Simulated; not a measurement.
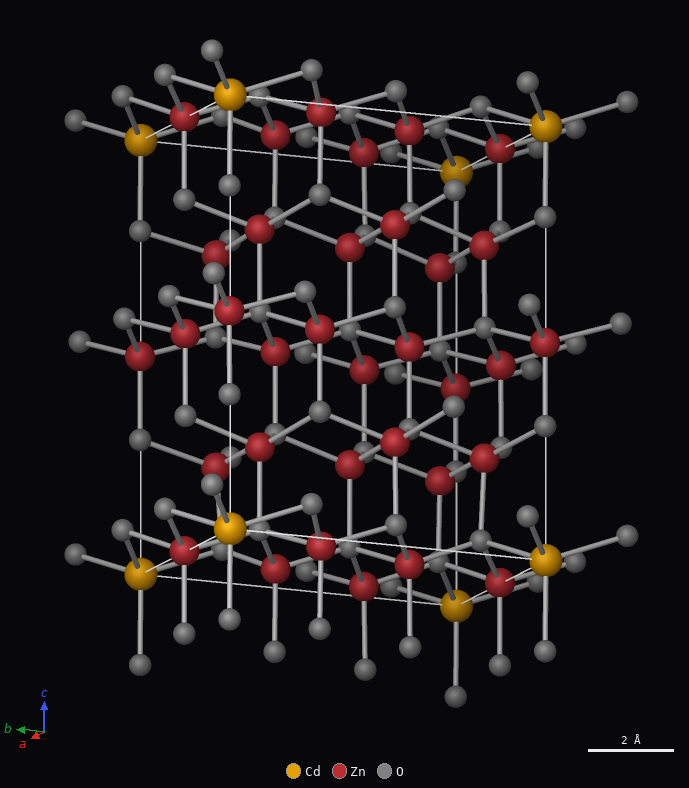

View from a general direction, drawn as a ball-and-stick model. The wireframe shows the cell (the run's own, in a reduced setting). Some atoms of the next cells are drawn as well.

Sticks join Cd–O up to 2.73 Å, O–Zn up to 2.44 Å (cut-off distances).

The composition is Zn₂₃CdO₂₄.

What does the coordination shell of Cd look like?

Answer. Four O in a tetrahedral arrangement at about 2.1 Å.

Which atoms are bonded to Zn?

Answer. Four O in a tetrahedral arrangement at about 1.9 to 2.0 Å.

What kind of network do the bonds form?

Answer. The bonds build a three-dimensional framework.

The structure was taken from a measured structure from the Crystallography Open Database, repeated into a supercell with a point defect put in. The atoms were relaxed in a fixed cell with DFT, PBE, plane-wave PAW, scalar-relativistic.

At this level of theory the cell isn't at rest (compressed, at 7 GPa), so its distances can differ from those at equilibrium, the more so the softer the solid.

Time and hardware: the run behind this (48 atoms in its input) took 4 min on 4 threads of Arm Neoverse V1, with a peak memory of 3.9 GiB. Command: `dft run input.yaml --threads 4 --pin off --max-ram 8192MiB --backend cpu --events-out ev --progress --plain --runs-dir out`. The host was shared with other jobs. The program was a development build.
